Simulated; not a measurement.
VBr$_{2}$

Input

```
crystal:
  lattice:
    - [3.8235560336, 0.0, 0.0]
    - [-1.9117780168, 3.3112966579, 0.0]
    - [0.0, 0.0, 6.4128458621]
  atoms:
    - { symbol: V, position: [0.0, 0.0, 0.0], spin: 2.82 }
    - { symbol: Br, position: [0.33333333, 0.66666667, 0.22859643] }
    - { symbol: Br, position: [0.66666667, 0.33333333, 0.77140357] }
basis:
  ecutwfc: 520.0
kpoints:
  mp_grid: { grid: [9, 9, 4] }
hamiltonian:
  xc: pbe
  dispersion: d3bj
scf:
  occupations: { method: gaussian, width: 0.02 }
output:
  forces: true
  stress: true
  eigenvalues: true
  populations: true
  write_density: true
  write_potential: true
  elf: true
  volumetric_format: npy
magnetization:
  spin_polarized: true
relax:
  adjacent_minimum: "off"
  f_tol: 0.005
  max_steps: 80
  cell: { stress_tol: 0.05 }
```

Run with:

```sh
dft run input.yaml --threads 1 --pin off --max-ram 2048MiB --backend cpu --events-out ev --progress --plain --runs-dir out
```

Below, planes, directions and counts refer to the conventional cell (a = 3.78 Å, b = 3.78 Å, c = 6.03 Å, α = 90.00°, β = 90.00°, γ = 120.00°).

The fields are those of the relaxed geometry.

Space group P-3m1; a cell that goes back to a database of computed crystals (as listed there, or changed since), not necessarily the ambient phase; spin-polarised.

Method: DFT PBE+D3(BJ), scalar-relativistic, plane waves, PAW.

What can the converged valence pseudo-density, electron localisation function and spin density tell about the bonding?

Answer. V–Br (2.62 Å): the density is about 0.34 e/Å³ at the midpoint, with its minimum of 0.27 e/Å³ about 1.1 Å from V; the ELF is about 0.50 at the midpoint.
The largest spin moments sit on V: +2.5 μB in one cell of 3 atoms: parallel main moments, as the calculation's own cell holds one site of this kind. The cell of the calculation (3 atoms) carries 3.0 μB of net spin moment.

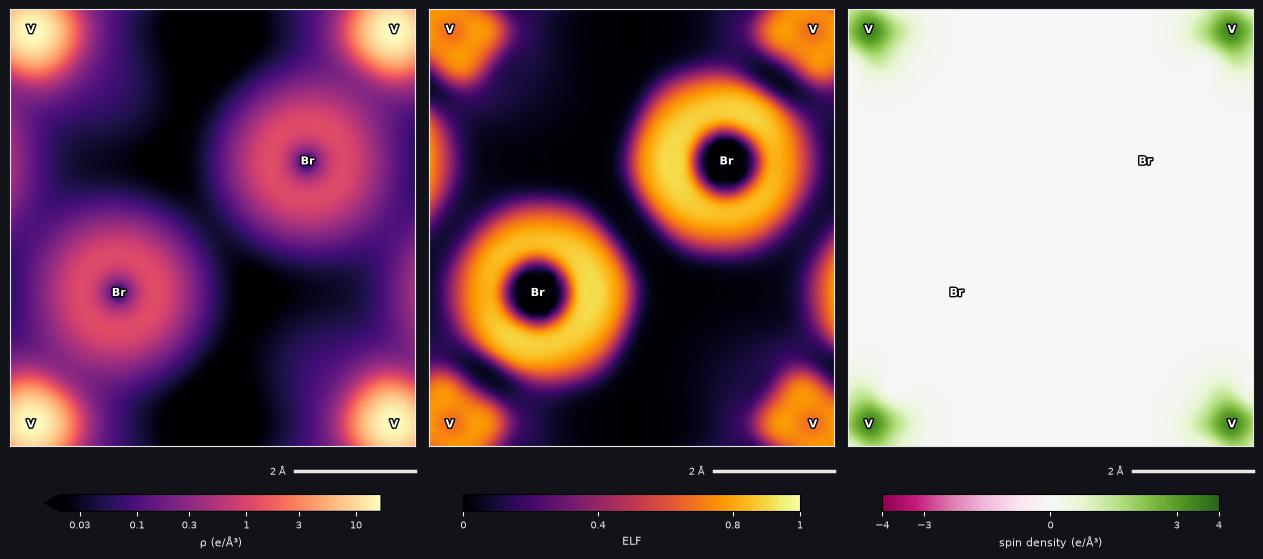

Computed valence pseudo-density, electron localisation function and spin density on the (110) plane of the conventional cell, in this order. 

Run time: the PBE+D3(BJ) cell relaxation behind this (3 atoms in its input) needed 92 s (wall time) on one thread of Arm Neoverse V1, with a peak memory of 0.47 GiB. The host was shared with other jobs. The program was a development build.
